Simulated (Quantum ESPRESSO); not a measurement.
# CoPt2O2 (slab): what the fields show

Input

```
&CONTROL
  calculation = 'scf'
  prefix = 'pwscf'
  outdir = './tmp'
  pseudo_dir = './pseudo'
  tprnfor = .true.
  disk_io = 'low'
/
&SYSTEM
  ibrav = 0
  celldm(1) = 8
  nat = 5
  ntyp = 3
  ecutwfc = 96
  nbnd = 46
  occupations = 'smearing'
  smearing = 'fd'
  degauss = 0.00367493
  nspin = 2
  starting_magnetization(1) = 0
  starting_magnetization(2) = 0
  starting_magnetization(3) = 0.1176
/
&ELECTRONS
  conv_thr = 5d-09
  electron_maxstep = 150
  mixing_beta = 0.3
  mixing_mode = 'local-TF'
/
ATOMIC_SPECIES
Pt   195.0840 Pt.upf
O     15.9990 O.upf
Co    58.9332 Co.upf
CELL_PARAMETERS alat
  0.6672008394230   0.0000000000000   0.0000000000000
 -0.3336004197247   0.5778128763742   0.0000000000000
  0.0000000000000   0.0000000000000   4.9462138292172
ATOMIC_POSITIONS crystal
Pt     0.6666666667    0.3333333333    0.3581766383
O      0.6666666667    0.3333333333    0.4536895923
Co     0.0000000000    0.0000000000    0.5000000000
O      0.3333333333    0.6666666667    0.5463104077
Pt     0.3333333333    0.6666666667    0.6418233617
K_POINTS automatic
11 11 1 0 0 0
```

Run with:

```sh
OMP_NUM_THREADS=1 pw.x -in pw.in > pw.out
OMP_NUM_THREADS=1 pp.x -in pp_density.in > pp_density.out
OMP_NUM_THREADS=1 pp.x -in pp_potential.in > pp_potential.out
OMP_NUM_THREADS=1 pp.x -in pp_spin.in > pp_spin.out
OMP_NUM_THREADS=1 pp.x -in pp_elf.in > pp_elf.out
```

Not relaxed (largest force 0.9 eV/Å); spin-polarised.

Method: Quantum ESPRESSO 7.5, Kohn-Sham DFT of a periodic cell, PBE, PseudoDojo 0.4.1 SR PBE standard.

Core electrons are replaced by pseudopotentials, and the valence fields are smoothed inside the atomic spheres.

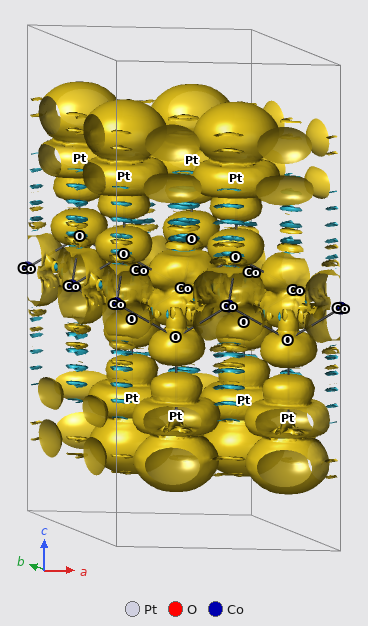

Figure 1. Isosurfaces of the magnetisation density (up minus down) at +0.008 (yellow) and −0.008 e/Å³ (cyan), seen slightly off an axis. Sticks mark near contacts.

> Describe the spin distribution.

The largest spin moments sit on Co: +0.4 μB in one cell of 5 atoms, with smaller moments on Pt (up to +0.21 μB) and O (up to +0.05 μB): with much of the spin spread outside that site. The cell of the calculation (5 atoms) carries 1.2 μB of net spin moment.

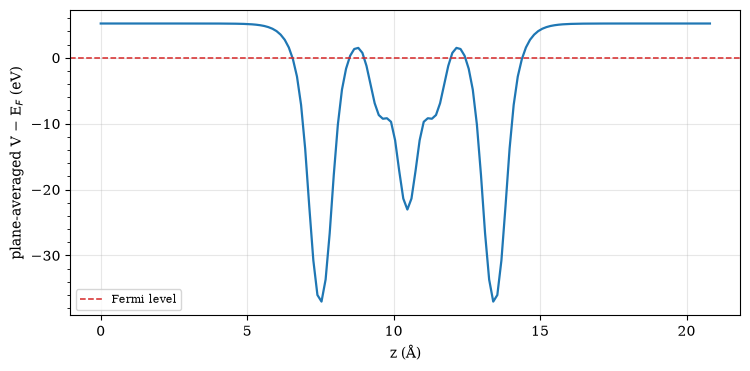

Figure 2. Plane average of the electrostatic potential energy of an electron across the slab.

> How far above the Fermi level of the calculation is the vacuum level?

5.2 eV.

> What are the slab's thickness and the vacuum gap?

The outermost nuclei are 5.9 Å apart, in 5 atomic planes; the rest of the cell's height, 15.0 Å, is vacuum.

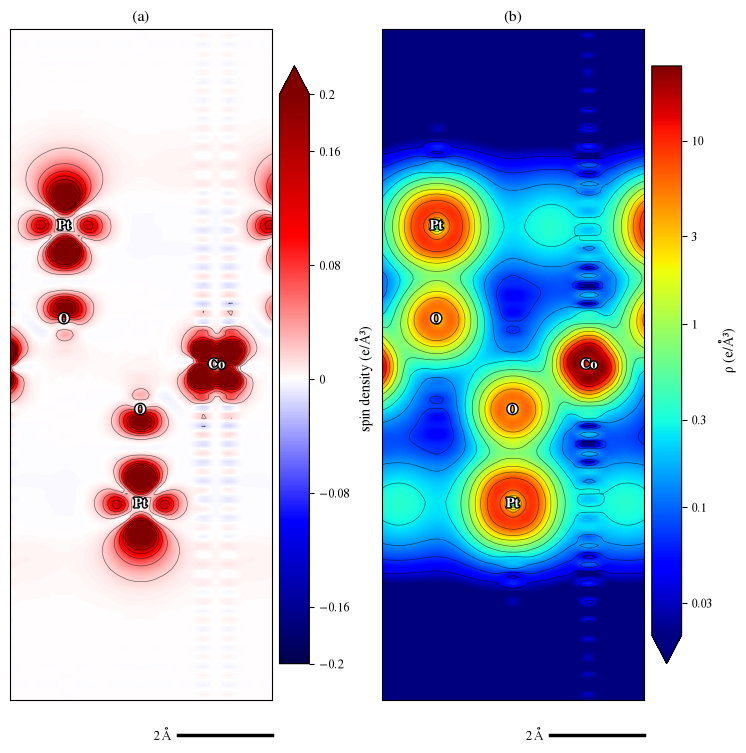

Figure 3. (a) magnetisation density (up minus down); (b) valence charge density (pseudo) on the (110) plane of the calculation cell, a cut from vacuum to vacuum.

> Describe what can be read from this map.

The plane passes through Pt, O and Co nuclei. Co–O (1.90 Å): the density is about 0.74 e/Å³ at the midpoint. Pt–O (2.00 Å): the density is about 0.88 e/Å³ at the midpoint. The density dies away to nearly zero in the vacuum.

Cost: the Quantum ESPRESSO run behind this took 11 min of wall time on one thread of Arm Neoverse V2. The host was shared, so the time is rough.
